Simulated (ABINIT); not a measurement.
# G0W0 calculation of SnO2 (part 1 of 4)

- system: SnO2 (R-3m, 3 atoms in the cell)
- method: Kohn-Sham DFT of a periodic cell, LDA, PseudoDojo NC SR LDA v0.4.1 standard, G0W0, no spin polarisation (ABINIT 10.8.3)

The structure derives from a Materials Project entry.

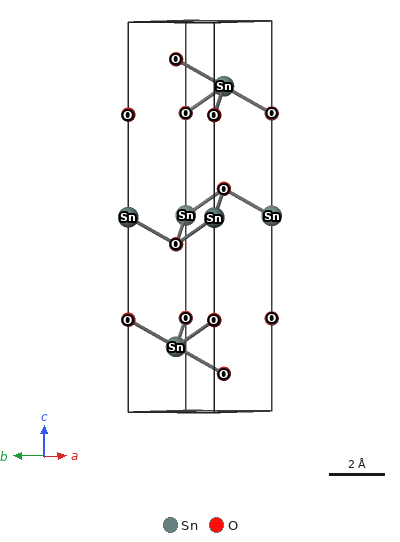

**Figure 1.** The input geometry (ball-and-stick view of the cell 3 times as large as that of the calculation, set on its symmetry axes, seen at an oblique angle). An atom can appear more than once, as a periodic image.

### The input
```
# Datasets
ndtset 4

# Pseudopotentials
pp_dirpath "./"
pseudos "Sn.upf, O.upf"

# Structure
acell 5.1509554948 5.1509554948 5.1509554948 Angstrom
rprim
     0.3139404091     0.1812535797     0.9319809866
    -0.3139404091     0.1812535797     0.9319809866
     0.0000000000    -0.3625071594     0.9319809866
ntypat 2
znucl 50 8
natom 3
typat 1 2 2
xred
            1/2            1/2            1/2
   0.7628300000   0.7628300000   0.7628300000
   0.2371700000   0.2371700000   0.2371700000

# Plane-wave basis
ecut 35.0

# k points
kptopt 1
ngkpt 5 5 5
nshiftk 1
shiftk 0.0 0.0 0.0
istwfk *1

# Exchange and correlation
ixc 7

# Bands and occupations
occopt 1

# SCF cycle
nstep 80
diemac 6.0

# Output
iomode 3
prteig 0
prtebands 0

# Dataset 1: ground state
nband1 13
tolvrs1 1.0e-12
prtden1 1
prtwf1 0

# Dataset 2: empty bands at fixed density
iscf2 -2
getden2 1
nband2 136
nbdbuf2 12
tolwfr2 1.0e-12
nstep2 120
prtden2 0

# Dataset 3: screening
optdriver3 3
getwfk3 2
nband3 124
ecuteps3 8.0
ecutwfn3 21.0
inclvkb3 2
ppmodel3 1
gwcomp3 1
gwencomp3 2.0

# Dataset 4: self-energy
optdriver4 4
getwfk4 2
nband4 124
ecuteps4 8.0
ecutsigx4 35.0
ecutwfn4 35.0
symsigma4 1
getscr4 3
ppmodel4 1
gw_qprange4 2
gwcomp4 1
gwencomp4 2.0
```

Run on 4 threads of Arm Neoverse V1, 24 GiB of memory available, shared host.

Command:
```bash
mpirun --bind-to none -np 4 abinit run.abi > log 2>&1
```

### Log
```
.Version 10.8.3 of ABINIT
 DATASET    1 : space group R-3 m (#166); Bravais hR (rhombohedral)
================================================================================
 Values of the parameters that define the memory need for DATASET  1.
     intxc =       0    ionmov =       0      iscf =       7    lmnmax =       6
     lnmax =       6     mgfft =      54  mpssoang =       3    mqgrid =    3001
     natom =       3  nloc_mem =       1    nspden =       1   nspinor =       1
    nsppol =       1      nsym =      12    n1xccc =    2501    ntypat =       2
    occopt =       1   xclevel =       1
       mpw =        2916          nfft =      157464          nkpt =          19
================================================================================
================================================================================

 DATASET    2 : space group R-3 m (#166); Bravais hR (rhombohedral)
================================================================================
 Values of the parameters that define the memory need for DATASET  2.
     intxc =       0    ionmov =       0      iscf =      -2    lmnmax =       6
     lnmax =       6     mgfft =      54  mpssoang =       3    mqgrid =    3001
     natom =       3  nloc_mem =       1    nspden =       1   nspinor =       1
    nsppol =       1      nsym =      12    n1xccc =    2501    ntypat =       2
    occopt =       1   xclevel =       1
       mpw =        2916          nfft =      157464          nkpt =          19
================================================================================
================================================================================

 DATASET    3 : space group R-3 m (#166); Bravais hR (rhombohedral)
================================================================================
 Values of the parameters that define the memory need for DATASET  3.
     intxc =       0    ionmov =       0      iscf =       7    lmnmax =       6
     lnmax =       6     mgfft =      45  mpssoang =       3    mqgrid =    3001
     natom =       3  nloc_mem =       1    nspden =       1   nspinor =       1
    nsppol =       1      nsym =      12    n1xccc =    2501    ntypat =       2
    occopt =       1   xclevel =       1
       mpw =        1363          nfft =       91125          nkpt =          19
================================================================================
================================================================================

 DATASET    4 : space group R-3 m (#166); Bravais hR (rhombohedral)
================================================================================
 Values of the parameters that define the memory need for DATASET  4.
     intxc =       0    ionmov =       0      iscf =       7    lmnmax =       6
     lnmax =       6     mgfft =      54  mpssoang =       3    mqgrid =    3001
     natom =       3  nloc_mem =       1    nspden =       1   nspinor =       1
    nsppol =       1      nsym =      12    n1xccc =    2501    ntypat =       2
    occopt =       1   xclevel =       1
       mpw =        2916          nfft =      157464          nkpt =          19
================================================================================
================================================================================

--------------------------------------------------------------------------------
------------- Echo of variables that govern the present computation ------------
--------------------------------------------------------------------------------
 -outvars: echo values of preprocessed input variables --------
            acell      9.7338951719E+00  9.7338951719E+00  9.7338951719E+00 Bohr
              amu      1.18710000E+02  1.59994000E+01
           diemac      6.00000000E+00
             ecut1     3.50000000E+01 Hartree
             ecut2     3.50000000E+01 Hartree
             ecut3     2.10000000E+01 Hartree
             ecut4     3.50000000E+01 Hartree
          ecuteps1     0.00000000E+00 Hartree
          ecuteps2     0.00000000E+00 Hartree
          ecuteps3     8.00000000E+00 Hartree
          ecuteps4     8.00000000E+00 Hartree
         ecutsigx1     0.00000000E+00 Hartree
         ecutsigx2     0.00000000E+00 Hartree
         ecutsigx3     0.00000000E+00 Hartree
         ecutsigx4     3.50000000E+01 Hartree
          ecutwfn1     0.00000000E+00 Hartree
          ecutwfn2     0.00000000E+00 Hartree
          ecutwfn3     2.10000000E+01 Hartree
          ecutwfn4     3.50000000E+01 Hartree
           getden1          0
           getden2          1
           getden3          0
           getden4          0
           getscr1          0
           getscr2          0
           getscr3          0
           getscr4          3
           getwfk1          0
           getwfk2          0
           getwfk3          2
           getwfk4          2
           gwcomp1          0
           gwcomp2          0
           gwcomp3          1
           gwcomp4          1
       gw_qprange1          0
       gw_qprange2          0
       gw_qprange3          0
       gw_qprange4          2
             iscf1          7
             iscf2         -2
             iscf3          7
             iscf4          7
              ixc           7
           jdtset        1    2    3    4
         kptrlatt        5    0    0      0    5    0      0    0    5
          kptrlen      3.05586303E+01
            natom           3
            nband1         13
            nband2        136
            nband3        124
            nband4        124
           nbdbuf1          0
           nbdbuf2         12
           nbdbuf3          0
           nbdbuf4          0
           ndtset           4
            ngfft1         54      54      54
            ngfft2         54      54      54
            ngfft3         45      45      45
            ngfft4         54      54      54
             nkpt          19
           npweps1          0
           npweps2          0
           npweps3        299
           npweps4        299
          npwsigx1          0
          npwsigx2          0
          npwsigx3          0
          npwsigx4       2911
            nstep1         80
            nstep2        120
            nstep3         80
            nstep4         80
             nsym          12
           ntypat           2
        optdriver1          0
        optdriver2          0
        optdriver3          3
        optdriver4          4
           prtden1          1
           prtden2          0
           prtden3          1
           prtden4          1
        prtebands           0
           prteig           0
            prtwf1          0
            prtwf2          1
            prtwf3          1
            prtwf4          1
            rprim      3.1394040910E-01  1.8125357970E-01  9.3198098660E-01
                      -3.1394040910E-01  1.8125357970E-01  9.3198098660E-01
                       0.0000000000E+00 -3.6250715940E-01  9.3198098660E-01
          spgroup         166
           tolvrs1     1.00000000E-12
           tolvrs2     0.00000000E+00
           tolvrs3     0.00000000E+00
           tolvrs4     0.00000000E+00
           tolwfr1     0.00000000E+00
           tolwfr2     1.00000000E-12
           tolwfr3     0.00000000E+00
           tolwfr4     0.00000000E+00
            typat      1  2  2
           xangst      0.0000000000E+00  0.0000000000E+00  7.2008888760E+00
                      -1.1548222419E-16  3.7428476043E-17  1.0986108123E+01
                       1.2632590789E-18 -9.7338963512E-18  3.4156696294E+00
            xcart      0.0000000000E+00  0.0000000000E+00  1.3607707839E+01
                      -2.1822977613E-16  7.0729569031E-17  2.0760735541E+01
                       2.3872136852E-18 -1.8394398242E-17  6.4546801362E+00
             xred      5.0000000000E-01  5.0000000000E-01  5.0000000000E-01
                       7.6283000000E-01  7.6283000000E-01  7.6283000000E-01
                       2.3717000000E-01  2.3717000000E-01  2.3717000000E-01
            znucl       50.00000    8.00000

================================================================================

 chkinp: Checking input parameters for consistency, jdtset=   1.

 chkinp: Checking input parameters for consistency, jdtset=   2.

 chkinp: Checking input parameters for consistency, jdtset=   3.

 chkinp: Checking input parameters for consistency, jdtset=   4.

================================================================================
== DATASET  1 ==================================================================

--- !DatasetInfo
iteration_state: {dtset: 1, }
dimensions: {natom: 3, nkpt: 19, mband: 13, nsppol: 1, nspinor: 1, nspden: 1, mpw: 2916, }
cutoff_energies: {ecut:  35.0, pawecutdg:  -1.0, }
electrons: {nelect:   2.60000000E+01, charge:   0.00000000E+00, occopt:   1.00000000E+00, tsmear:   1.00000000E-02, }
meta: {optdriver: 0, ionmov: 0, optcell: 0, iscf: 7, paral_kgb: 0, }
...

 Exchange-correlation functional for the present dataset will be:
  LDA: Perdew-Wang 92 LSD fit to Ceperley-Alder data - ixc=7
  J.P.Perdew and Y.Wang, PRB 45, 13244 (1992)

 Real(R)+Recip(G) space primitive vectors, cartesian coordinates (Bohr,Bohr^-1):
 R(1)=  3.0558630  1.7643033  9.0718052  G(1)=  0.1636199  0.0944660  0.0367439
 R(2)= -3.0558630  1.7643033  9.0718052  G(2)= -0.1636199  0.0944660  0.0367439
 R(3)=  0.0000000 -3.5286067  9.0718052  G(3)=  0.0000000 -0.1889320  0.0367439
 Unit cell volume ucvol=  2.9346216E+02 bohr^3
 Angles (23,13,12)=  3.65937182E+01  3.65937182E+01  3.65937182E+01 degrees

 getcut: wavevector=  0.0000  0.0000  0.0000  ngfft=  54  54  54
         ecut(hartree)=     35.000   => boxcut(ratio)=   2.08367

--- Pseudopotential description ------------------------------------------------
- pspini: atom type   1  psp file is ./Sn.upf
  50.00000  14.00000  180309                  znucl, zion, pspdat
12 -1012 2 -1 1608                            pspcod,pspxc,lmax,lloc,mmax
     nproj     2     2     2

- pspini: atom type   2  psp file is ./O.upf
   8.00000   6.00000  201201                  znucl, zion, pspdat
12 -1012 2 -1 926                             pspcod,pspxc,lmax,lloc,mmax
     nproj     2     2     1

   1.17083060E+03                                ecore*ucvol(ha*bohr**3)
--------------------------------------------------------------------------------

================================================================================

--- !BeginCycle
iteration_state: {dtset: 1, }
solver: {iscf: 7, nstep: 80, nline: 4, wfoptalg: 0, }
tolerances: {tolvrs: 1.00E-12, }
...

     iter   Etot(hartree)      deltaE(h)  residm     vres2
 ETOT  1  -110.69392593315    -1.107E+02 3.367E-01 6.093E+02
 ETOT  2  -111.56718422972    -8.733E-01 1.382E-01 7.209E+01
 ETOT  3  -111.58487067125    -1.769E-02 4.323E-02 6.826E+01
 ETOT  4  -111.59226543136    -7.395E-03 4.117E-03 2.410E+01
 ETOT  5  -111.59508105971    -2.816E-03 7.391E-04 2.099E-02
 ETOT  6  -111.59511369825    -3.264E-05 8.265E-05 2.764E-02
 ETOT  7  -111.59512187756    -8.179E-06 2.445E-05 2.515E-03
 ETOT  8  -111.59512290229    -1.025E-06 2.786E-06 1.749E-05
 ETOT  9  -111.59512304956    -1.473E-07 1.152E-06 7.423E-07
 ETOT 10  -111.59512307868    -2.912E-08 1.763E-07 1.850E-07
 ETOT 11  -111.59512308501    -6.328E-09 7.467E-08 9.945E-08
 ETOT 12  -111.59512308647    -1.459E-09 1.194E-08 2.658E-09
 ETOT 13  -111.59512308681    -3.431E-10 5.080E-09 3.714E-09
 ETOT 14  -111.59512308689    -8.309E-11 8.273E-10 2.042E-11
 ETOT 15  -111.59512308692    -2.599E-11 3.521E-10 3.998E-11
 ETOT 16  -111.59512308692    -2.203E-12 5.789E-11 1.342E-12
 ETOT 17  -111.59512308692     1.037E-12 2.465E-11 1.923E-13

 At SCF step   17       vres2   =  1.92E-13 < tolvrs=  1.00E-12 =>converged.

 Cartesian components of stress tensor (hartree/bohr^3)
  sigma(1 1)=  3.65344806E-04  sigma(3 2)=  0.00000000E+00
  sigma(2 2)=  3.65344806E-04  sigma(3 1)=  0.00000000E+00
  sigma(3 3)=  2.94932727E-04  sigma(2 1)=  0.00000000E+00

--- !ResultsGS
iteration_state: {dtset: 1, }
comment   : Summary of ground state results
lattice_vectors:
- [  3.0558630,   1.7643033,   9.0718052, ]
- [ -3.0558630,   1.7643033,   9.0718052, ]
- [  0.0000000,  -3.5286067,   9.0718052, ]
lattice_lengths: [   9.73390,    9.73390,    9.73390, ]
lattice_angles: [ 36.594,  36.594,  36.594, ] # degrees, (23, 13, 12)
lattice_volume:   2.9346216E+02
convergence: {deltae:  1.037E-12, res2:  1.923E-13, residm:  2.465E-11, diffor: null, }
etotal    :  -1.11595123E+02
entropy   :   0.00000000E+00
fermie    :   6.44110805E-02
cartesian_stress_tensor: # hartree/bohr^3
- [  3.65344806E-04,   0.00000000E+00,   0.00000000E+00, ]
- [  0.00000000E+00,   3.65344806E-04,   0.00000000E+00, ]
- [  0.00000000E+00,   0.00000000E+00,   2.94932727E-04, ]
pressure_GPa:  -1.0058E+01
xred      :
- [  5.0000E-01,   5.0000E-01,   5.0000E-01, Sn]
- [  7.6283E-01,   7.6283E-01,   7.6283E-01,  O]
- [  2.3717E-01,   2.3717E-01,   2.3717E-01,  O]
cartesian_forces: # hartree/bohr
- [  3.99588239E-19,  -2.82496317E-19,  -5.78241159E-19, ]
- [ -4.81042261E-19,   5.56566219E-19,   1.28732981E-02, ]
- [  8.14540220E-20,  -2.74069902E-19,  -1.28732981E-02, ]
force_length_stats: {min:   7.57520803E-19, max:   1.28732981E-02, mean:   8.58219872E-03, }
...

 Integrated electronic density in atomic spheres:
 ------------------------------------------------
 Atom  Sphere_radius  Integrated_density
    1        2.00000         10.46695807
    2        2.00000          6.15050532
    3        2.00000          6.15050532
================================================================================

 ----iterations are completed or convergence reached----

 Mean square residual over all n,k,spin=   10.742E-14; max=  24.655E-12
 reduced coordinates (array xred) for    3 atoms
       0.500000000000      0.500000000000      0.500000000000
       0.762830000000      0.762830000000      0.762830000000
       0.237170000000      0.237170000000      0.237170000000
 rms dE/dt=  9.5354E-02; max dE/dt=  1.1678E-01; dE/dt below (all hartree)
    1       0.000000000000      0.000000000000      0.000000000000
    2      -0.116784052825     -0.116784052825     -0.116784052825
    3       0.116784052825      0.116784052825      0.116784052825

 cartesian coordinates (angstrom) at end:
    1      0.00000000000000     0.00000000000000     7.20088887596459
    2     -0.00000000000000     0.00000000000000    10.98610812250414
    3      0.00000000000000    -0.00000000000000     3.41566962942504

 cartesian forces (hartree/bohr) at end:
    1      0.00000000000000    -0.00000000000000    -0.00000000000000
    2     -0.00000000000000     0.00000000000000     0.01287329808328
    3      0.00000000000000    -0.00000000000000    -0.01287329808328
 frms,max,avg= 6.0685309E-03 1.2873298E-02   0.000E+00  0.000E+00  0.000E+00 h/b

 cartesian forces (eV/Angstrom) at end:
    1      0.00000000000000    -0.00000000000000    -0.00000000000000
    2     -0.00000000000000     0.00000000000000     0.66197160313033
    3      0.00000000000000    -0.00000000000000    -0.66197160313033
 frms,max,avg= 3.1205641E-01 6.6197160E-01   0.000E+00  0.000E+00  0.000E+00 e/A
 length scales=  9.733895171912  9.733895171912  9.733895171912 bohr
              =  5.150955494800  5.150955494800  5.150955494800 angstroms
 Fermi (or HOMO) energy (hartree) =   0.06441   Average Vxc (hartree)=  -0.39533
 Eigenvalues (hartree) for nkpt=  19  k points:
 kpt#   1, nband= 13, wtk=  0.00800, kpt=  0.0000  0.0000  0.0000 (reduced coord)
  -0.66644   -0.66158   -0.66158   -0.65322   -0.65322   -0.58654   -0.51601   -0.07958
   0.01700    0.01700    0.03056    0.03056    0.06065
 prteigrs : prtvol=0 or 1, do not print more k-points.

--- !EnergyTerms
iteration_state     : {dtset: 1, }
comment             : Components of total free energy in Hartree
kinetic             :  6.93529882311812E+01
hartree             :  3.32385220587674E+01
xc                  : -2.99762087781149E+01
Ewald energy        : -6.52851045357020E+01
psp_core            :  3.98971576032071E+00
local_psp           : -9.49989055989407E+01
non_local_psp       : -2.79161302244336E+01
total_energy        : -1.11595123086922E+02
total_energy_eV     : -3.03665799748602E+03
band_energy         : -8.97724711095239E+00
...
```

The ABINIT run behind this (3 atoms in its input) took 37 min (wall time) on 4 MPI ranks of Arm Neoverse V1. The machine was shared, so the time is rough.
